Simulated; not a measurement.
**CdHgTe2: single-point calculation**

System: CdHgTe2 (8 atoms in the cell).
Method: DFT PBE, scalar-relativistic, plane waves, PAW, PAW set soft_1.

The structure derives from a Materials Project entry. The run did not end well.

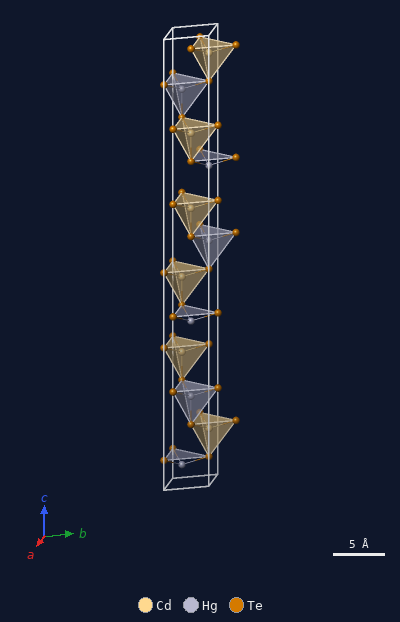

**Figure 1.** The input geometry (polyhedral view of the cell 3 times as large as that of the calculation, set on its symmetry axes, seen slightly off an axis; polyhedra are completed across the faces of the cell).

### The input
```yaml
crystal:
  lattice:
    - [-4.694541773, 0.0, 0.0]
    - [-2.3472708865, -4.0655924346, 0.0]
    - [-4.694541773, -2.7103949564, 15.3044368235]
  atoms:
    - { symbol: Cd, position: [-0.2183213127, -0.2183213127, 0.6554069691] }
    - { symbol: Cd, position: [0.4483453539, 0.4483453539, 0.1554069691] }
    - { symbol: Hg, position: [-0.0519554044, -0.0519554044, 0.9058581066] }
    - { symbol: Hg, position: [0.6147112623, 0.6147112623, 0.4058581066] }
    - { symbol: Te, position: [0.3233015628, 0.3233015628, 0.3429726558] }
    - { symbol: Te, position: [0.6566348961, 0.6566348961, 0.8429726558] }
    - { symbol: Te, position: [0.155841821, 0.155841821, 0.0941622685] }
    - { symbol: Te, position: [0.4891751543, 0.4891751543, 0.5941622685] }
basis:
  ecutwfc: 420
kpoints:
  mp_grid: { grid: [10, 10, 3] }
hamiltonian:
  xc: pbe
  pseudopotentials: { kind: paw, paw: { folder: soft_1 } }
scf:
  occupations: { method: gaussian, width: 0.15 }
output:
  forces: true
  stress: true
  eigenvalues: true
  write_density: true
  write_potential: true
  elf: true
  volumetric_format: npy
```

Hardware: 4 threads of AMD EPYC (Zen 3), 32 GiB of memory available, shared host.

Run as:
```bash
dft run input.yaml --threads 4 --pin off --max-ram 8192MiB --backend cpu --events-out ev --progress --plain --runs-dir out
```

### What the program printed
```
Warning: crystal.symmetry: narrowed to the stabiliser of the k-point mesh — unitary ops 6 → 2; excluded 4 operations that carry a point of the 10×10×3 mesh (shift [0, 0, 0]) off the mesh (the run samples exactly the mesh kpoints.mp_grid names, as under crystal.symmetry.detect: false, and its converged state has the mesh's symmetry, not the crystal's; ε∞, the Born charges and the force constants of a linear response (`dielectric:` by the response, `phonons.method: dfpt`) are averaged over those of the crystal's operations that the state keeps within a tolerance, where `mesh_tensors`, `unaveraged_element` or `gamma_mean_max_change_ev_ang2` stands beside them; a row that `dielectric.field_direction` solves alone is averaged likewise, with nothing beside; a Γ-centred mesh of equal divisions is mapped onto itself by every operation and keeps the whole group, as does a half-shifted one under kpoints.further_shifts: images)
Engine: dft, x86_64-unknown-linux-gnu
Pseudopotentials: kind: paw
Pseudopotential: Cd, paw, valence charge 20, recommended cutoff 420 eV (normal), [file]
Pseudopotential: Hg, paw, valence charge 20, recommended cutoff 420 eV (normal), [file]
Pseudopotential: Te, paw, valence charge 16, recommended cutoff 420 eV (normal), [file]
Functional definition: PBE
  parameter kappa = 0.804
  parameter beta = 0.06672455060314922
  exchange = pbe_x(kappa = kappa, mu = beta*pi^2/3)
  correlation = pbe_c(beta = beta)
Crystal: 8 atoms, lattice volume = 292.102 Å³
Basis set: ecut = 420 eV, 5691 PW (Γ), exchange–correlation on 64×64×240 points (8 copies of the dense FFT grid, shifted against one another)
Bands: 87, of which v1, the nominal top of the filled ones, is band 72 counted from 1 (71 counted from 0)
Symmetry: 2 space group operations
k-points: 86 of 300 (time reversal used)
Non-local potential: Cd, projectors of the file, l = 0: 3, l = 1: 2, l = 2: 2, l = 3: 1
Non-local potential: Hg, projectors of the file, l = 0: 3, l = 1: 2, l = 2: 2, l = 3: 1
Non-local potential: Te, projectors of the file, l = 0: 2, l = 1: 2, l = 2: 2, l = 3: 1
PAW form: soft (Blöchl's): semilocal exchange-correlation on the pseudo side does not see the compensation charge
PAW one-centre angular grid: Cd, 590 points (default); XC on 64 Gauss nodes
PAW one-centre angular grid: Hg, 590 points (default); XC on 64 Gauss nodes
PAW one-centre angular grid: Te, 590 points (default); XC on 64 Gauss nodes
Initial density: superposition of atomic densities (chi_scale 0.1, normalization cell, long waves kept (reshape's long-wave potential 0.15 eV rms))
Initial wavefunctions: pseudopotential atomic-orbital guess
Functional: x = pbe(κ = 0.804, μ = 0.2195149727645171), c = pbe(β = 0.06672455060314922)
SCF iter   1: F=—  HF=-72063.989539 eV  |F-HF|=—  |Δ(HF+E_count)|=         —  Δρ=2.85e-2  dr2=6.02e0  ethr=3.10e-3  ⟨swp⟩=8.6  Hψ=31646  notcnv=0  defer=28
preconditioner: auto → LDOS  [insulator: Δε(μ)=0.256 eV  Ē_g=10.383 eV  σ=0.150 eV  W_gap=0.60  n_scr=64 (ndim 8)  ℏωp=18.4 eV  f_vac=0.165  D(μ)=0.32/eV (n_scr^D=2)  ε∞_Penn≈4.2  β→1.0]
SCF iter   2: F=—  HF=-72069.127315 eV  |F-HF|=—  |Δ(HF+E_count)|=    5.14e0  Δρ=5.46e-2  dr2=5.31e1  ethr=3.10e-3  ⟨swp⟩=5.0  Hψ=16825  notcnv=0  defer=804  recentre
SCF iter   3: F=—  HF=-72062.598318 eV  |F-HF|=—  |Δ(HF+E_count)|=    6.53e0  Δρ=1.03e-2  dr2=1.06e0  ethr=3.10e-3  ⟨swp⟩=4.2  Hψ=16257  notcnv=0  defer=686
SCF iter   4: F=—  HF=-72062.383160 eV  |F-HF|=—  |Δ(HF+E_count)|=   2.15e-1  Δρ=4.69e-3  dr2=2.22e-1  ethr=7.40e-4  ⟨swp⟩=2.3  Hψ=9190  notcnv=0  defer=818
SCF iter   5: F=—  HF=-72062.346182 eV  |F-HF|=—  |Δ(HF+E_count)|=   3.70e-2  Δρ=1.80e-3  dr2=8.52e-2  ethr=1.54e-4  ⟨swp⟩=2.2  Hψ=12331  notcnv=0  defer=801
SCF iter   6: F=—  HF=-72062.332771 eV  |F-HF|=—  |Δ(HF+E_count)|=   1.34e-2  Δρ=6.55e-4  dr2=6.81e-3  ethr=5.92e-5  ⟨swp⟩=1.8  Hψ=7885  notcnv=0  defer=799
SCF iter   7: F=—  HF=-72062.332078 eV  |F-HF|=—  |Δ(HF+E_count)|=   6.93e-4  Δρ=3.02e-4  dr2=1.15e-3  ethr=4.73e-6  ⟨swp⟩=2.1  Hψ=9596  notcnv=0  defer=773
SCF iter   8: F=—  HF=-72062.331890 eV  |F-HF|=—  |Δ(HF+E_count)|=   1.87e-4  Δρ=1.07e-4  dr2=6.72e-5  ethr=8.01e-7  ⟨swp⟩=2.0  Hψ=8597  notcnv=0  defer=773
SCF iter   9: F=—  HF=-72062.332030 eV  |F-HF|=—  |Δ(HF+E_count)|=   1.40e-4  Δρ=4.17e-5  dr2=1.33e-5  ethr=4.67e-8  ⟨swp⟩=2.0  Hψ=11479  notcnv=0  defer=773
SCF iter  10: F=—  HF=-72062.332030 eV  |F-HF|=—  |Δ(HF+E_count)|=   6.37e-7  Δρ=1.40e-5  dr2=1.94e-6  ethr=9.21e-9  ⟨swp⟩=2.0  Hψ=8339  notcnv=0  defer=773
SCF iter  11: F=—  HF=-72062.332030 eV  |F-HF|=—  |Δ(HF+E_count)|=   4.48e-8  Δρ=6.65e-6  dr2=3.49e-7  ethr=1.35e-9  ⟨swp⟩=2.0  Hψ=8815  notcnv=0  defer=773
```

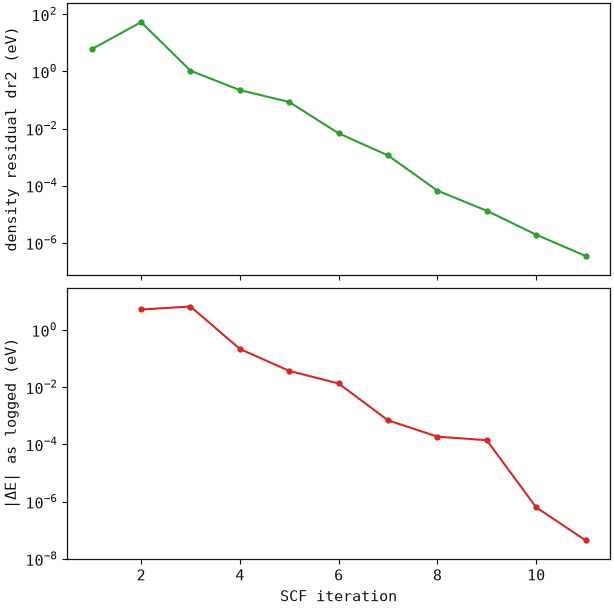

**Figure 2.** Convergence of the self-consistent field: density residual dr2 and size of the energy change against the SCF iteration. The run ended after 11 iterations.

### Outcome

| quantity | value |
| --- | --- |
| outcome | stopped at the time limit |
| space group (tolerance 0.01 Å) | R3m (160) |
| wall time | 1.9 min (CPU time 7.3 min) |
| peak memory | 1.8 GiB |

The run was cut off by its time limit, so the output is incomplete. The program warns: the k-point mesh lowers the symmetry that the run can use.
